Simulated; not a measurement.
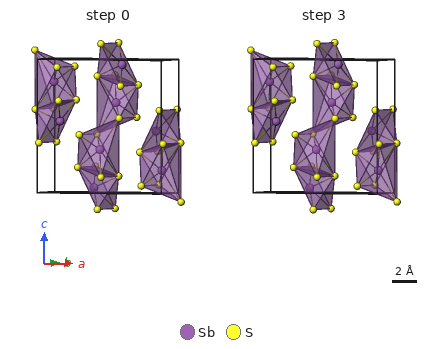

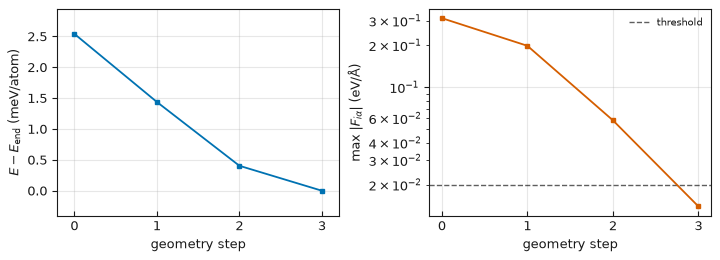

First and last geometry of a relaxation of crystalline Sb2S3 (set up in Pnma), with the history of the run. A polyhedral model of the cell of the calculation, seen from a free direction.

Method: DFT, PBE, plane-wave PAW, default files, scalar-relativistic. (plane-wave cutoff 420 eV; k-point mesh 3 × 7 × 3; occupations fermi dirac; smearing width 0.01 eV; no spin polarisation; atoms relaxed in a fixed cell; force threshold 0.02 eV/Å; at most 60 steps)

> What do the curves and the structures tell?

It converged. The largest moves, 0.033 Å, are those of Sb atoms. Largest moves by element: Sb 0.033 Å, S 0.018 Å. The cell doesn't change. Among the contacts that change: S–Sb 2.456 → 2.493 Å, S–Sb 2.518 → 2.555 Å, S–Sb 3.164 → 3.138 Å, S–Sb 3.110 → 3.085 Å. The space group stays Pnma (No. 62). The energy falls by 2.5 meV per atom in 3 geometry steps. Largest force component: 0.31 eV/Å at the start, 0.014 eV/Å at the end.

The run behind this (20 atoms in its input) needed 2 min of wall time on 4 threads of Arm Neoverse N1, with a peak memory of 1.8 GiB. Command: `dft run input.yaml --threads 4 --pin off --max-ram 8192MiB --backend cpu --events-out ev --progress --plain --runs-dir out`. The host was shared with other jobs. The program was a development build.
